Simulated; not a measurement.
## Ti: 5 runs along one coordinate

System: Ti (P6₃/mmc, 2 atoms in the cell).
Method: DFT r2SCAN, scalar-relativistic, plane waves, PAW, no spin polarisation.

The 5 runs differ only in the geometry, by a strain of the cell at fixed fractional positions. Against run 3, the strain is εxx = η and εyy = η. The structure derives from an entry of the Crystallography Open Database.

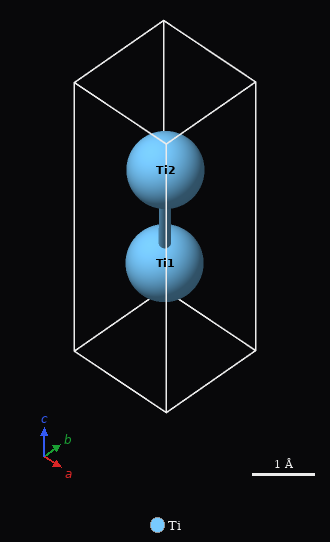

Figure 1. The structure of run 3 (ball-and-stick view of the cell of the calculation, seen at an oblique angle; atoms are numbered from 1 in the order of the input). An atom can appear more than once, as a periodic image.

**Input of run 3**
```yaml
crystal:
  lattice:
    - [2.9499978604, 0.0, 0.0]
    - [-1.4749989302, 2.5547730882, 0.0]
    - [0.0, 0.0, 4.75629]
  atoms:
    - { symbol: Ti, position: [0.3333333333, 0.6666666667, 0.25] }
    - { symbol: Ti, position: [0.6666666667, 0.3333333333, 0.75] }
basis:
  ecutwfc: 500
kpoints:
  mp_grid: { grid: [18, 18, 10] }
hamiltonian:
  xc: r2scan
scf:
  occupations: { method: gaussian, width: 0.15 }
output:
  forces: true
  stress: true
  eigenvalues: true
```

Command:
```bash
dft run input.yaml --threads 1 --pin off --max-ram 2560MiB --backend cpu --events-out ev --progress --plain --runs-dir out
```

Run 4 differs from it as follows:
```diff
-    - [2.9499978604, 0.0, 0.0]
-    - [-1.4749989302, 2.5547730882, 0.0]
+    - [2.9942478283, 0.0, 0.0]
+    - [-1.4971239141, 2.5930946845, 0.0]
```

**Results, with one run withheld**

| run | strain parameter η (%) | free energy per atom, from the lowest run given (meV) | pressure (GPa) |
| --- | --- | --- | --- |
| 1 | −3.0000 | 10.32 | 3.24 |
| 2 | −1.5000 | 0.00 | −0.50 |
| 3 | 0.0000 | 3.62 | −3.83 |
| 4 | 1.5000 | ? | ? |
| 5 | 3.0000 | 48.10 | −9.34 |

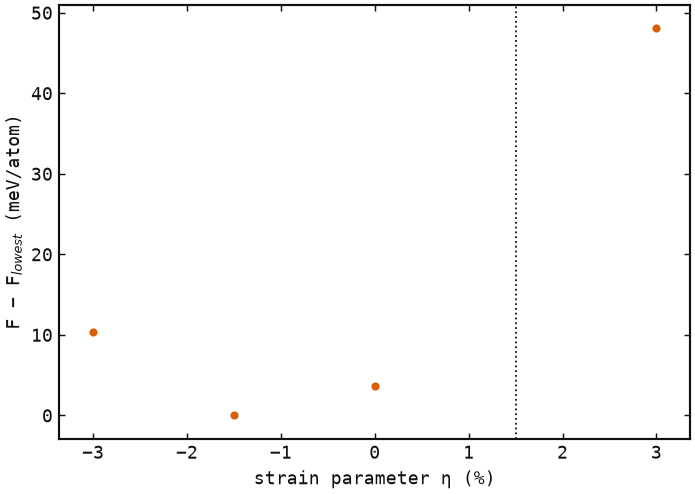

Figure 2. Free energy per atom of the runs given; the dotted line marks run 4.

Fit the runs given and predict run 4.

A quadratic polynomial in the coordinate, fitted to the 4 runs given, misses them by at most 0.33 meV per atom. With x = η + 0.3750, it reads F = 1.4016 + 4.1746 x + 2.8665 x² (meV per atom). At run 4 it gives 19.31 meV per atom, and the run itself gives 20.04. The fit has its minimum at η = −1.1032 %.

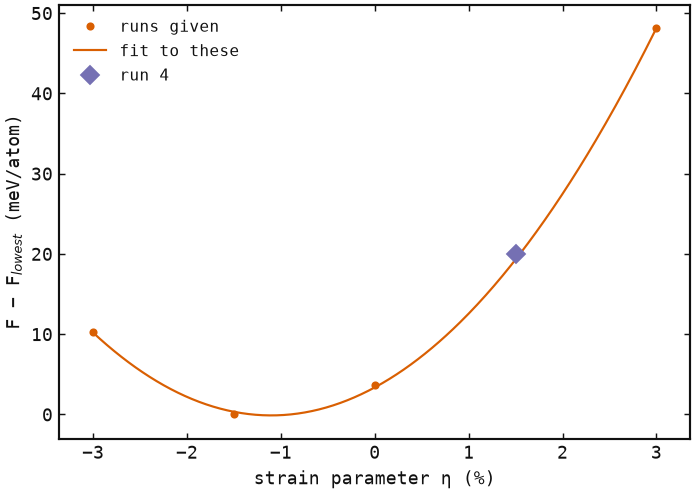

Figure 3. The fit and the withheld run.

**Output, shortened to warnings, some set-up lines, iterations and results (run 4)**
```
Basis set: ecut = 500 eV, 965 PW (Γ), exchange–correlation on 96×96×144 points (64 copies of the dense FFT grid, shifted against one another)
Symmetry: 24 space group operations
k-points: 222 of 3240
Initial density: superposition of atomic densities (neutral atoms: chi_scale 0, normalization atom), corrected by the library's trained network
[...]
SCF iter   1: F=—  HF=-5008.672258 eV  |F-HF|=—  |Δ(HF+E_count)|=         —  Δρ=1.73e-2  dr2=1.02e-1  dr2_τ=1.33e-2  ethr=1.77e-3  ⟨swp⟩=3.2  Hψ=14027  notcnv=0
SCF iter   2: F=—  HF=-5008.697036 eV  |F-HF|=—  |Δ(HF+E_count)|=   2.48e-2  Δρ=5.66e-3  dr2=1.08e-2  dr2_τ=9.54e-4  ethr=4.24e-4  ⟨swp⟩=3.0  Hψ=8496  notcnv=0  defer=3
SCF iter   3: F=—  HF=-5008.697153 eV  |F-HF|=—  |Δ(HF+E_count)|=   1.17e-4  Δρ=1.60e-3  dr2=4.18e-4  dr2_τ=1.07e-4  ethr=4.49e-5  ⟨swp⟩=2.5  Hψ=5453  notcnv=0  defer=3
SCF iter   4: F=—  HF=-5008.697790 eV  |F-HF|=—  |Δ(HF+E_count)|=   6.37e-4  Δρ=3.54e-4  dr2=1.91e-5  dr2_τ=2.61e-6  ethr=1.74e-6  ⟨swp⟩=2.0  Hψ=5822  notcnv=0  defer=3
SCF iter   5: F=—  HF=-5008.697820 eV  |F-HF|=—  |Δ(HF+E_count)|=   2.99e-5  Δρ=3.16e-5  dr2=2.69e-7  dr2_τ=2.25e-8  ethr=7.94e-8  ⟨swp⟩=2.4  Hψ=6109  notcnv=0  defer=3
SCF iter   6: F=-5008.697820 eV  HF=-5008.697820 eV  |F-HF|=5.64e-11  |Δ(HF+E_count)|=   2.19e-8  Δρ=5.67e-6  dr2=6.14e-9  dr2_τ=5.83e-10  ethr=4.17e-10  ⟨swp⟩=5.1  Hψ=14414  …
SCF 1 converged in 6 iterations: F = -5008.697820 eV  dr2 = 6.14e-9
SCF converged after 6 iterations
Free energy (F): -5008.697820 eV
Harris-Foulkes:  -5008.697820 eV  (|F-HF|=5.64e-11)
Internal energy: -5008.676827 eV  (E = F + TS)
E sigma→0 (E₀):  -5008.687324 eV
Entropy (-TS):   -0.020993 eV (-10.496 meV/atom)
Fermi energy:    12.470906 eV
--- Per-component energies (eV) ---
  E_band       = -365.706643
  E_kinetic    = 541.397483
  E_local      = -1685.165989  (includes V_loc(G=0)·N_el)
  E_nonlocal   = 14.258470
  E_hartree    = 684.289092
  E_xc         = -184.603110
  E_vxc        = -263.784486  (∫ρ·V_xc dr)
  E_paw        = -2112.807853  (= ΣΔE_a)
  E_vpaw       = -359.150352  (= ΣTr[D̂ρ^β])
  E_aug_tail   = 0.000191  (compensation charges beyond the density's cutoff)
  E_vtau       = 18.156999  (kinetic-family band-sum trace: ∫τ·v_τ [+ j·A + Jᵃ·Aᵃ] dr)
  E_ewald      = -2265.538197
  E_core_change = -0.506914  (= ΣΔE_core)
  E_smearing   = -0.020993  (= −TS)
  E_closure    = -0.000000  (closes the sum)
  Σ components = -5008.697820   (vs F -5008.697820, Δ=0.00e0)
--- Forces (eV/Å), atoms counted from 1 ---
  atom   1  Ti     0.00000000    -0.00000000     0.00000000
  atom   2  Ti     0.00000000     0.00000000     0.00000000
  max |Σ_I F_I| component: 3.70e-17 eV/Å
--- Stress (GPa, compression-positive) ---
       -6.586599       0.000000       0.000000
        0.000000      -6.586599       0.000000
        0.000000       0.000000      -7.121996
  P = ⅓ Tr σ = -6.7651 GPa (-67.651 kbar)
```

Run times: 5 timed runs behind this (r2SCAN single point; inputs of 2 atoms) needed 20 to 26 s of wall time each (median 21 s), on one thread of AMD EPYC (Zen 3). The hosts were shared with other jobs. The program was a development build.
